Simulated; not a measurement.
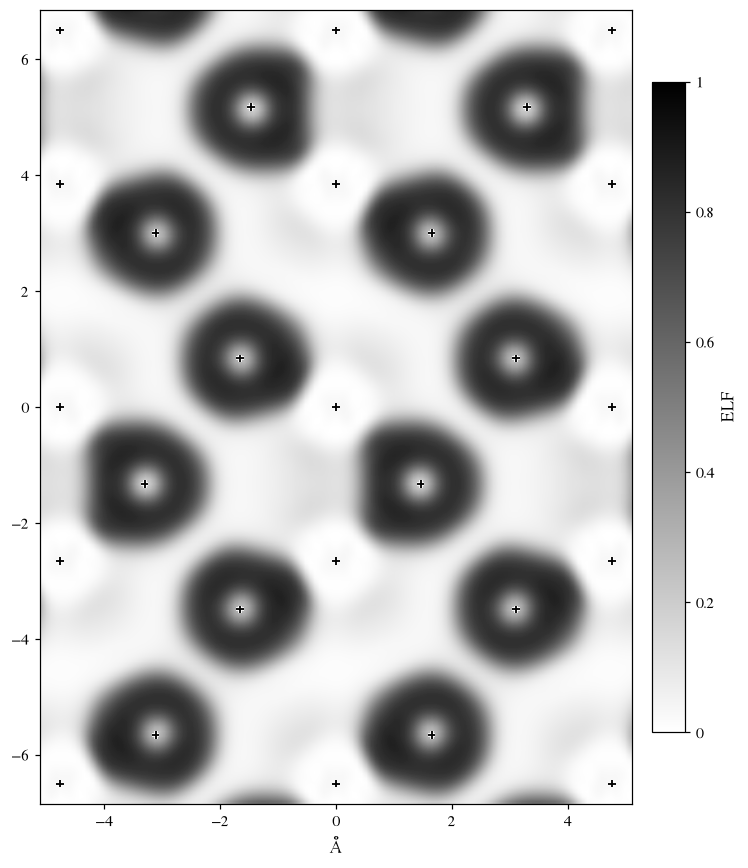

The electron localisation function on a plane through atoms (crosses mark nuclei in the plane).

The calculation used DFT, PBE, plane-wave PAW, default files, scalar-relativistic.

Candidates:
A. Al2O3, a = 4.76 Å, b = 4.76 Å, c = 13.00 Å, α = 90.00°, β = 90.00°, γ = 120.00°. Space group R-3c; computed pressure about 7 GPa in this cell.
B. CuO, a = 4.10 Å, b = 4.04 Å, c = 5.18 Å, α = 90.00°, β = 90.27°, γ = 90.00°. Space group C2/c; a cell that goes back to a database of computed crystals (as listed there, or changed since), not necessarily the ambient phase; computed pressure about 6 GPa in this cell; the program warned that a starting moment wasn't kept; spin-polarised, but the moments vanished.
C. Bi2Se3, a = 4.19 Å, b = 4.19 Å, c = 29.93 Å, α = 90.00°, β = 90.00°, γ = 120.00°. Space group R-3m; a cell that goes back to a database of computed crystals (as listed there, or changed since), not necessarily the ambient phase.

Which candidate gave the map?

Candidate A: Al2O3 on the (010) plane of the conventional cell, which holds Al and O. Al–O (1.85 Å): the ELF peaks at about 0.85 in the valence shell of O, 0.7 Å from its nucleus, and is about 0.80 at the midpoint. Al–O (1.97 Å): the ELF peaks at about 0.85 in the valence shell of O, 0.7 Å from its nucleus, and is about 0.75 at the midpoint.

Run times: 3 timed runs behind this (inputs of 4 to 10 atoms) took 2.2 to 77 s of wall time each, on 4 threads of Intel Xeon 6975P-C (Granite Rapids) or Intel Xeon Platinum 8488C (Sapphire Rapids). Launch command: `dft run input.yaml --threads 4 --pin off --max-ram 10240MiB --backend cpu --events-out ev --progress --plain --runs-dir out`. The hosts were shared, and the program was a development build.
